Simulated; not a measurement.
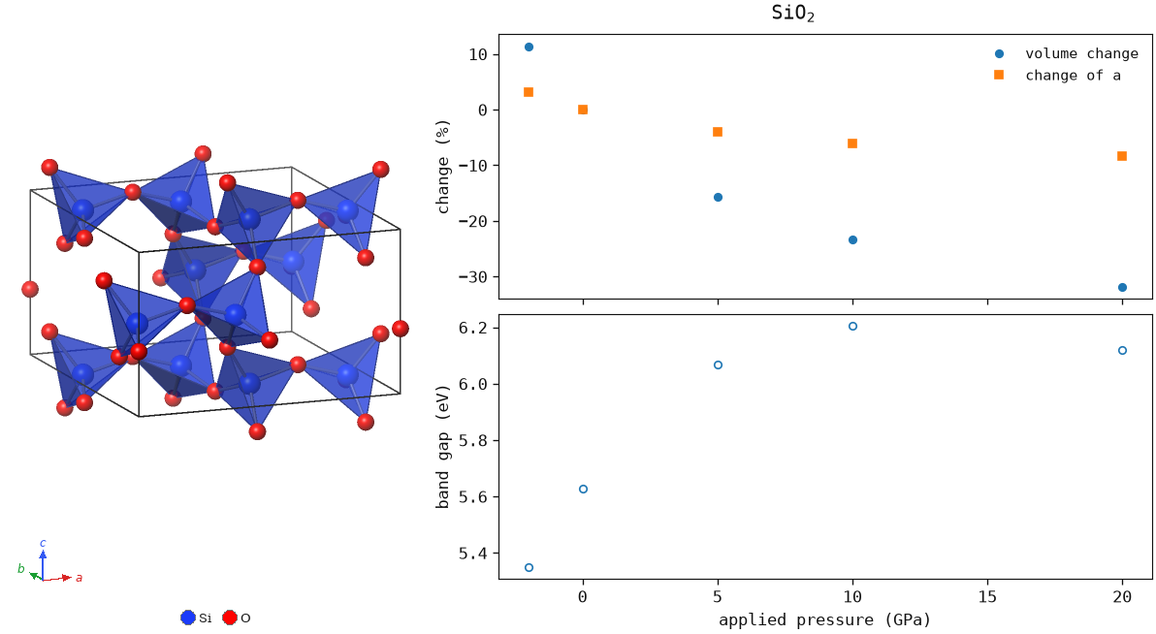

The figure shows the volume change, band gap and change of a against applied pressure for SiO₂, space group Ama2 (No. 40). The conventional cell is drawn beside the plot.

Cell as given: a = 8.253 Å, b = 5.034 Å, c = 5.034 Å, α = 121.00°, β = 90.00°, γ = 90.00°; 12 atoms.

Computed with an electronic-structure code: volume, enthalpy and cell of a crystal along a series of hydrostatic pressures at zero temperature, keeping its symmetry; changes are against the given cell; the k mesh follows the cell and the gap; plane waves with PAW datasets, Γ-centred k mesh. Level: LDA, no spin polarisation.

wave cutoff 420 eV; occupations Gaussian; k mesh at zero pressure 4×6×6; smearing width at zero pressure 0.02 eV.

The point at applied pressure 2 GPa is left out of the plot. What does the calculation give there?

```json
{"applied pressure (GPa)": "2", "volume change (%)": "-7.75", "band gap (eV)": "5.856", "change of a (%)": "-2.00"}
```

Time and hardware: 6 timed runs behind this (inputs of 12 atoms) needed 3.7 to 8.4 min of wall time each (median 3.8 min), on 2 threads of Intel Xeon at 2.5 GHz (Skylake/Cascade Lake). Of these: LDA cell relaxation, 3.8 min. The hosts were shared, and the program was a development build.
